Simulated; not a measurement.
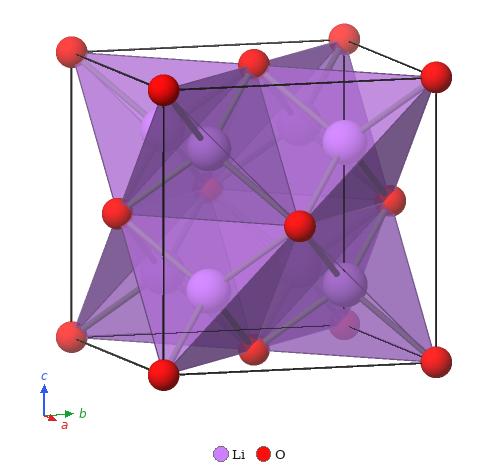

This polyhedral model is shown from a general direction. Atoms at the boundary of the conventional unit cell (the box) are drawn once for each face, edge or corner they touch.

Li2O, space group Fm-3m (No. 225), a = 4.57 Å, b = 4.57 Å, c = 4.57 Å, α = 90.00°, β = 90.00°, γ = 90.00°.

The calculation used DFT r2SCAN, scalar-relativistic, plane waves, PAW, with E_cut = 500 eV, k-points about 0.30 Å⁻¹ apart, Gaussian smearing of 0.05 eV, no spin polarisation.

Question: Classify it as metallic or gapped, with the value.

Answer: An insulator at this level, with a gap of 5.77 eV on the k-mesh (the true edges may lie between mesh points, so the gap can be somewhat smaller).

Question: What is the pressure at this volume?

Answer: The computed pressure is 0.0 GPa, close to zero.

Provenance: a structure as deposited in the Crystallography Open Database. The cell was then set to another volume. An electronic-structure calculation with the program was run on it.

Run time: the r2SCAN single point behind this (3 atoms in its input) needed 3.4 s of wall time on 4 threads of Intel Xeon at 2.5 GHz (Skylake/Cascade Lake), with a peak memory of 0.35 GiB. The host was shared, and the program was a development build.
